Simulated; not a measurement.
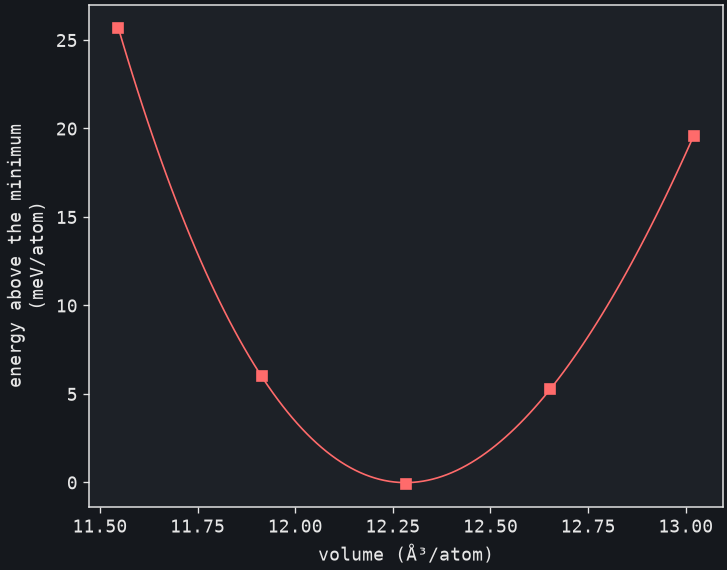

Plotted: energy above the minimum against volume for Fe₃Ge, space group Pm-3m (No. 221).

Starting cell:
```cif
data_structure
_symmetry_space_group_name_H-M 'P 1'
_symmetry_Int_Tables_number 1
_cell_length_a 3.6627
_cell_length_b 3.6627
_cell_length_c 3.6627
_cell_angle_alpha 90.000
_cell_angle_beta 90.000
_cell_angle_gamma 90.000
_cell_volume 49.14
loop_
_atom_site_label
_atom_site_type_symbol
_atom_site_fract_x
_atom_site_fract_y
_atom_site_fract_z
_atom_site_occupancy
Fe1 Fe 0.00000 0.50000 0.50000 1
Fe2 Fe 0.50000 0.50000 0.00000 1
Fe3 Fe 0.50000 0.00000 0.50000 1
Ge1 Ge 0.00000 0.00000 0.00000 1
```

How it was computed, with an electronic-structure code: third-order Birch-Murnaghan fit to density functional energies at scaled volumes of the given relaxed cell, shape and atoms relaxed at each volume (as far as symmetry leaves them free); energies count from the fitted minimum; plane waves with PAW datasets, Γ-centred k mesh. Level: r2SCAN, collinear spin. The state reached is ferromagnetic.

- wave cutoff: 500 eV
- k mesh: 12×12×12
- occupations: Gaussian
- smearing width: 0.1 eV

From this curve and the settings, what does the calculation give for the pressure and largest moment at the same points?

The pressure falls from 11.74 GPa at volume 11.547 Å³/atom to −8.08 GPa at 13.021 Å³/atom, and changes sign near 12.28 Å³/atom. The largest moment rises from 2.63 μB at volume 11.547 Å³/atom to 2.82 μB at 13.021 Å³/atom.

```tsv
volume (Å³/atom)	pressure (GPa)	largest moment (μB)
11.547	11.74	2.63
11.915	5.42	2.68
12.284	0.00	2.73
12.652	-4.42	2.78
13.021	-8.08	2.82
```

Note: state may not be the lowest.

Wall time of the runs with 4 atoms in the input, where recorded: r2SCAN single point (4 runs), 84 to 92 s each; r2SCAN cell relaxation, 3.6 min. They ran on one thread of Arm Neoverse V2. Launch command: `dft run input.yaml --threads 1 --pin off --max-ram 2560MiB --backend cpu --events-out ev --progress --plain --runs-dir out`. This isn't a like-for-like benchmark. The hosts were shared, so the times are rough. The program was a development build.
